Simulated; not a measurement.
# Single-point calculation, with input and output: TiC (part 2 of 2)

Continued. System: TiC (slab, 32 atoms in the cell). Method: DFT PBE+D3(BJ), scalar-relativistic, plane waves, PAW, no spin polarisation; cutoff 420 eV, 3×3×1 k-mesh, Gaussian smearing of 0.1 eV. The structure derives from an entry of the Crystallography Open Database. It belongs to a series of runs on one base structure; here: the slab at its places in the relaxed adsorbed structure.

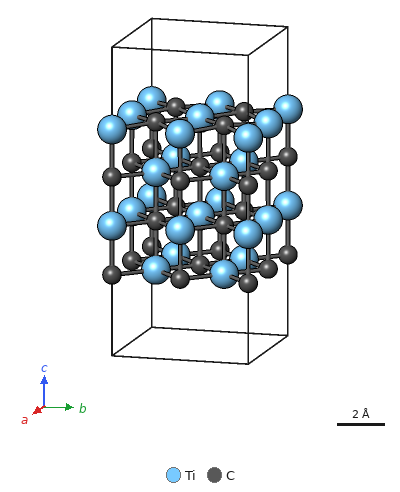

**Figure 1.** The structure (ball-and-stick view of the cell of the calculation, with the vacuum cut short, seen slightly off an axis). An atom can appear more than once, as a periodic image.

## Output, continued
```
  k-point 0: bands = ["-53.9059", "-53.8716", "-53.8714", "-53.8448", "-53.8305", "-53.7806", "-53.7782", "-53.7702", "-53.7701", "-53.7661", "-53.7567", "-53.7439", "-53.7422", "-53.6591", "-53.6550", "-53.6224", "-30.4369", "-30.4359", "-30.4198", "-30.4040", "-30.4004", "-30.3191", "-30.3189", "-30.3067", "-30.3056", "-30.2826", "-30.2804", "-30.2536", "-30.2504", "-30.2159", "-30.2158", "-30.1683", "-30.1239", "-30.1234", "-30.1117", "-30.1056", "-30.1055", "-30.0808", "-30.0775", "-30.0676", "-30.0582", "-30.0345", "-30.0343", "-29.9810", "-29.9807", "-29.9713", "-29.9680", "-29.9672", "-29.9657", "-29.9373", "-29.9292", "-29.9280", "-29.9227", "-29.9222", "-29.9171", "-29.9170", "-29.9167", "-29.9116", "-29.8985", "-29.8985", "-29.7615", "-29.7614", "-29.7106", "-29.7103", "-9.4622", "-8.4774", "-7.5977", "-7.4396", "-7.3366", "-7.3118", "-6.7891", "-6.7797", "-6.7585", "-6.7539", "-6.6665", "-6.5243", "-6.0274", "-6.0243", "-5.8873", "-5.8644", "-2.7774", "-2.7695", "-2.7006", "-2.6970", "-1.8379", "-1.8353", "-1.6936", "-1.6892", "-0.9260", "-0.7226", "-0.7225", "-0.4153", "-0.3461", "-0.3458", "-0.2365", "-0.2326", "-0.2030", "-0.2025", "-0.1463", "-0.1417", "-0.1417", "-0.1339", "0.2397", "0.2409", "0.2620", "0.2624", "0.3392", "0.3401", "0.4043", "0.4158", "0.4312", "0.4505", "0.5727", "0.6527", "0.7069", "1.1542", "1.6796", "1.7018", "1.7049", "1.8323", "2.2584", "2.2593", "2.4139", "2.4144", "2.4846", "2.4847", "2.5685", "2.6222", "2.7583", "3.0343", "3.0357", "3.1964", "3.9390", "4.0091", "4.0100", "4.2942", "4.2962", "4.4432", "4.4440", "4.5218", "4.8673", "4.8903", "4.8905", "4.9810", "4.9821", "5.0012", "5.0256", "5.0675", "5.0688", "5.2323", "5.4261", "5.4340", "5.4605", "5.5026", "5.5043", "5.5528", "5.6520", "5.6611", "5.6932", "5.7010"]
  k-point 1: bands = ["-53.8973", "-53.8801", "-53.8648", "-53.8515", "-53.8199", "-53.7953", "-53.7754", "-53.7686", "-53.7636", "-53.7613", "-53.7555", "-53.7494", "-53.7489", "-53.6581", "-53.6531", "-53.6260", "-30.4117", "-30.4101", "-30.4061", "-30.3710", "-30.3548", "-30.3310", "-30.3106", "-30.3011", "-30.2830", "-30.2706", "-30.2542", "-30.2540", "-30.2394", "-30.1946", "-30.1833", "-30.1732", "-30.1463", "-30.1342", "-30.1116", "-30.1081", "-30.0916", "-30.0775", "-30.0655", "-30.0401", "-30.0329", "-30.0306", "-30.0257", "-30.0147", "-29.9958", "-29.9898", "-29.9788", "-29.9759", "-29.9706", "-29.9685", "-29.9660", "-29.9646", "-29.9562", "-29.9360", "-29.9336", "-29.9223", "-29.9167", "-29.8995", "-29.8962", "-29.8766", "-29.8130", "-29.7737", "-29.7589", "-29.7129", "-9.0455", "-8.0837", "-7.9545", "-7.2395", "-7.1962", "-7.1704", "-7.1257", "-7.0825", "-6.9173", "-6.8903", "-6.5102", "-6.4970", "-6.3694", "-6.3302", "-6.1890", "-6.0406", "-2.3309", "-2.2780", "-1.9912", "-1.9697", "-1.4889", "-1.3488", "-1.2663", "-1.2598", "-1.0495", "-0.9835", "-0.8132", "-0.6822", "-0.6667", "-0.5609", "-0.1785", "-0.1510", "-0.1304", "-0.0555", "0.0421", "0.0505", "0.1004", "0.1413", "0.1991", "0.2019", "0.2544", "0.2759", "0.4906", "0.5300", "0.5747", "0.5876", "0.7069", "0.7339", "0.7633", "0.7997", "0.8072", "0.8343", "0.9178", "1.0970", "1.1538", "1.2306", "1.3852", "1.4061", "1.4698", "1.5351", "1.5997", "1.7601", "2.0243", "2.2810", "3.1508", "3.1970", "3.4718", "3.6357", "3.7516", "4.0050", "4.0266", "4.0310", "4.0660", "4.3992", "4.4157", "4.4797", "4.5093", "4.5763", "4.6622", "4.7485", "4.8348", "4.9609", "5.0288", "5.0425", "5.0754", "5.0929", "5.4958", "5.5142", "5.5372", "5.5726", "5.5777", "5.6183", "5.6544", "5.6963", "5.7118", "5.7457"]
  k-point 2: bands = ["-53.8973", "-53.8801", "-53.8648", "-53.8515", "-53.8199", "-53.7953", "-53.7754", "-53.7686", "-53.7636", "-53.7613", "-53.7555", "-53.7494", "-53.7489", "-53.6581", "-53.6530", "-53.6260", "-30.4117", "-30.4101", "-30.4061", "-30.3711", "-30.3548", "-30.3310", "-30.3106", "-30.3011", "-30.2830", "-30.2706", "-30.2542", "-30.2540", "-30.2394", "-30.1946", "-30.1833", "-30.1732", "-30.1463", "-30.1342", "-30.1116", "-30.1081", "-30.0916", "-30.0775", "-30.0655", "-30.0401", "-30.0329", "-30.0306", "-30.0257", "-30.0147", "-29.9958", "-29.9898", "-29.9788", "-29.9759", "-29.9706", "-29.9685", "-29.9660", "-29.9646", "-29.9562", "-29.9360", "-29.9336", "-29.9223", "-29.9167", "-29.8995", "-29.8962", "-29.8766", "-29.8130", "-29.7737", "-29.7588", "-29.7129", "-9.0455", "-8.0837", "-7.9545", "-7.2395", "-7.1962", "-7.1704", "-7.1257", "-7.0825", "-6.9173", "-6.8903", "-6.5102", "-6.4970", "-6.3695", "-6.3301", "-6.1890", "-6.0406", "-2.3309", "-2.2780", "-1.9912", "-1.9697", "-1.4889", "-1.3488", "-1.2663", "-1.2598", "-1.0495", "-0.9835", "-0.8132", "-0.6822", "-0.6667", "-0.5609", "-0.1785", "-0.1510", "-0.1304", "-0.0555", "0.0420", "0.0506", "0.1004", "0.1413", "0.1991", "0.2019", "0.2544", "0.2759", "0.4906", "0.5300", "0.5747", "0.5876", "0.7069", "0.7339", "0.7633", "0.7997", "0.8072", "0.8344", "0.9178", "1.0970", "1.1538", "1.2306", "1.3852", "1.4061", "1.4698", "1.5351", "1.5997", "1.7601", "2.0243", "2.2810", "3.1508", "3.1970", "3.4718", "3.6357", "3.7515", "4.0050", "4.0267", "4.0309", "4.0660", "4.3992", "4.4157", "4.4797", "4.5093", "4.5763", "4.6622", "4.7485", "4.8348", "4.9609", "5.0288", "5.0425", "5.0754", "5.0929", "5.4958", "5.5142", "5.5372", "5.5726", "5.5777", "5.6183", "5.6543", "5.6963", "5.7118", "5.7457"]
  k-point 4: bands = ["-53.8892", "-53.8730", "-53.8729", "-53.8586", "-53.8100", "-53.7896", "-53.7822", "-53.7726", "-53.7651", "-53.7612", "-53.7571", "-53.7509", "-53.7489", "-53.6548", "-53.6535", "-53.6297", "-30.3933", "-30.3903", "-30.3901", "-30.3548", "-30.3200", "-30.3001", "-30.2833", "-30.2673", "-30.2631", "-30.2589", "-30.2483", "-30.2074", "-30.2003", "-30.1860", "-30.1805", "-30.1778", "-30.1543", "-30.1458", "-30.1381", "-30.1059", "-30.0888", "-30.0561", "-30.0509", "-30.0492", "-30.0466", "-30.0343", "-30.0321", "-30.0316", "-30.0273", "-30.0207", "-30.0050", "-30.0036", "-29.9876", "-29.9668", "-29.9663", "-29.9577", "-29.9514", "-29.9485", "-29.9444", "-29.9386", "-29.9346", "-29.9189", "-29.8811", "-29.8732", "-29.8138", "-29.8084", "-29.7757", "-29.7741", "-8.6871", "-7.7924", "-7.7905", "-7.7536", "-7.4668", "-6.9924", "-6.9891", "-6.9718", "-6.9700", "-6.8918", "-6.5445", "-6.5273", "-6.5231", "-6.3269", "-6.3104", "-6.2928", "-1.8151", "-1.8101", "-1.7257", "-1.7245", "-1.5019", "-1.3830", "-1.1285", "-0.9279", "-0.9231", "-0.8939", "-0.8252", "-0.8107", "-0.7833", "-0.6402", "-0.2164", "-0.1423", "-0.1339", "-0.0228", "-0.0143", "-0.0076", "0.0562", "0.0993", "0.1536", "0.1583", "0.2269", "0.2315", "0.4677", "0.4828", "0.5206", "0.5320", "0.5513", "0.5896", "0.6087", "0.6159", "0.7257", "0.7361", "0.7509", "0.9561", "1.0183", "1.1042", "1.1599", "1.2392", "1.3196", "1.3295", "1.5291", "1.6729", "1.7905", "2.0582", "2.4825", "3.2408", "3.3034", "3.3471", "4.1243", "4.2002", "4.2804", "4.2860", "4.3062", "4.3435", "4.3481", "4.6011", "4.8816", "4.8970", "5.1283", "5.1407", "5.1533", "5.1860", "5.2125", "5.2344", "5.2806", "5.3358", "5.3456", "5.3602", "5.5095", "5.5138", "5.5481", "5.5509", "5.6631", "5.6772", "5.8524", "5.8753"]
```

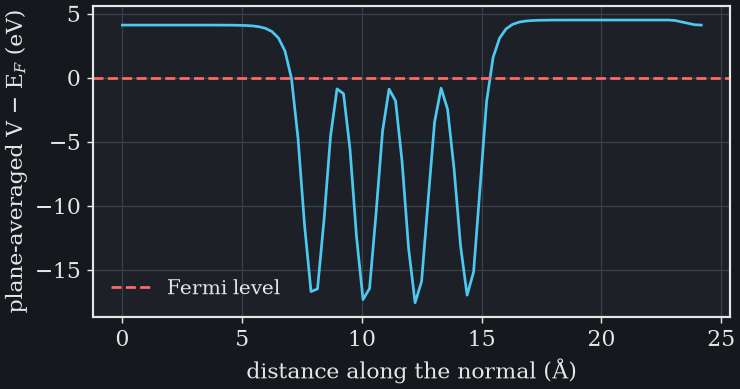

**Figure 2.** Plane average of the electrostatic potential energy of an electron across the cell, from the Fermi level. The vacuum level lies 4.50 eV above the Fermi level on the upper side and 4.11 eV on the lower.

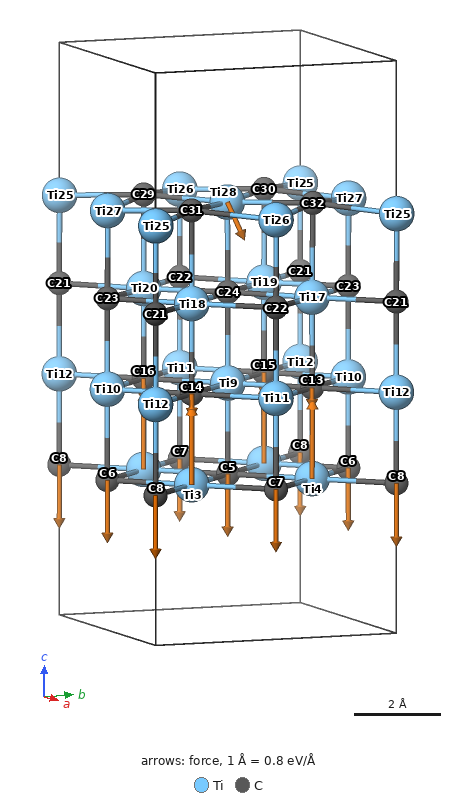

**Figure 3.** Forces on the atoms as orange arrows (ball-and-stick view of the cell of the calculation, with the vacuum cut short, seen slightly off an axis; atoms are numbered from 1 in the order of the input); the smallest are left out. The largest act on Ti2, Ti3, Ti4 (1.51 eV/Å); Ti1 (1.50 eV/Å); C8 (1.21 eV/Å); C5, C6, C7 (1.20 eV/Å), among others. The geometry is not a stationary point of this energy.

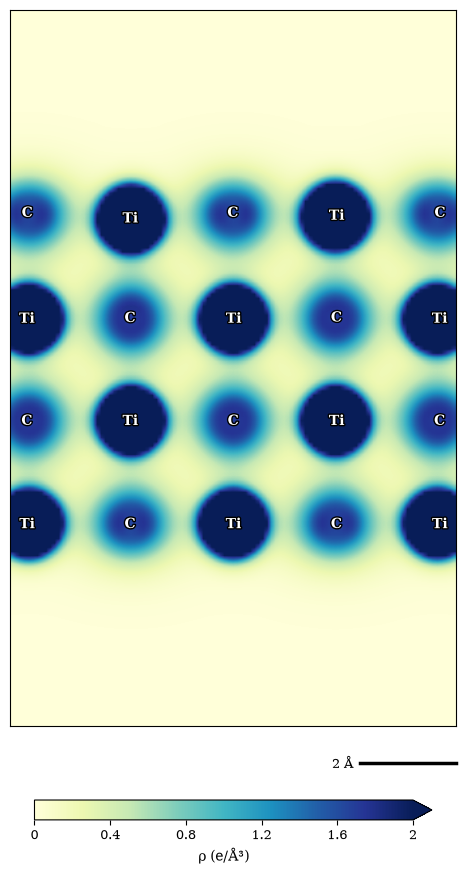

**Figure 4.** Valence pseudo-density on the (110) plane of the calculation cell, a cut from vacuum to vacuum. The section cuts through Ti and C sites. Ti–C (2.07 Å): ρ at the midpoint is about 0.62 e/Å³. Ti–C (2.12 Å): the density is about 0.56 e/Å³ at the midpoint. Ti–C (2.20 Å): the density is about 0.48 e/Å³ at the midpoint. Ti–C (2.20 Å): ρ at the midpoint is about 0.48 e/Å³. The density dies away to nearly zero in the vacuum. The plotted fields are those of the smooth pseudo-waves, so they aren't physical inside the PAW spheres.

Timing: the PBE+D3(BJ) single point behind this (32 atoms in its input) took 8 s on 4 threads of AMD EPYC 9R45 (Zen 5), with a peak memory of 2.8 GiB. Command: `dft run input.yaml --threads 4 --pin off --max-ram 10240MiB --backend cpu --events-out ev --progress --plain --runs-dir out`. The host was shared, and the program was a development build.
